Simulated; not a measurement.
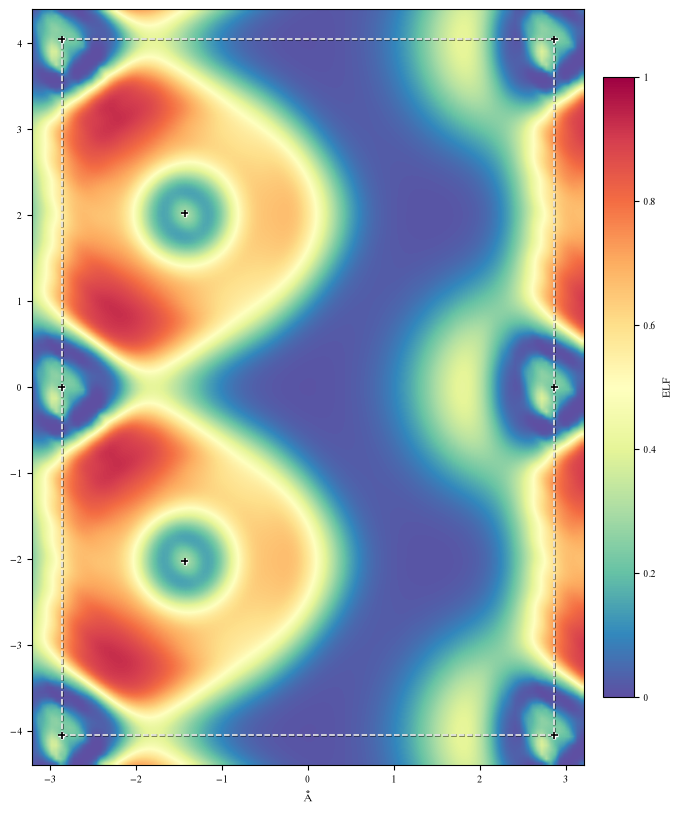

The ELF on a plane through atoms (crosses mark nuclei in the plane).

The calculation used DFT PBE, scalar-relativistic, plane waves, PAW.

Candidates:
A. Si, a = 5.47 Å, b = 5.47 Å, c = 5.47 Å, α = 90.00°, β = 90.00°, γ = 90.00°. Space group Fd-3m; a cell that goes back to a database of computed crystals (as listed there, or changed since), not necessarily the ambient phase.
B. AlAs, a = 5.73 Å, b = 5.73 Å, c = 5.73 Å, α = 90.00°, β = 90.00°, γ = 90.00°. Space group F-43m.
C. SiC, a = 3.09 Å, b = 3.09 Å, c = 10.13 Å, α = 90.00°, β = 90.00°, γ = 120.00°. Space group P6₃mc; a cell that goes back to a database of computed crystals (as listed there, or changed since), not necessarily the ambient phase.

Question: Which system is this?

Answer: Candidate B: AlAs on the (011) plane of the conventional cell, which holds Al and As. Al–As (2.48 Å): the ELF peaks at about 0.90 between the atoms: localised, covalent bonding.

Timing: 3 timed runs behind this (PBE cell relaxation; inputs of 2 to 8 atoms) needed 2.1 to 47 s of wall time each, on 1 to 4 threads of Arm Neoverse N1 or Arm Neoverse V1. The hosts were shared, so the times are rough. The program was a development build.
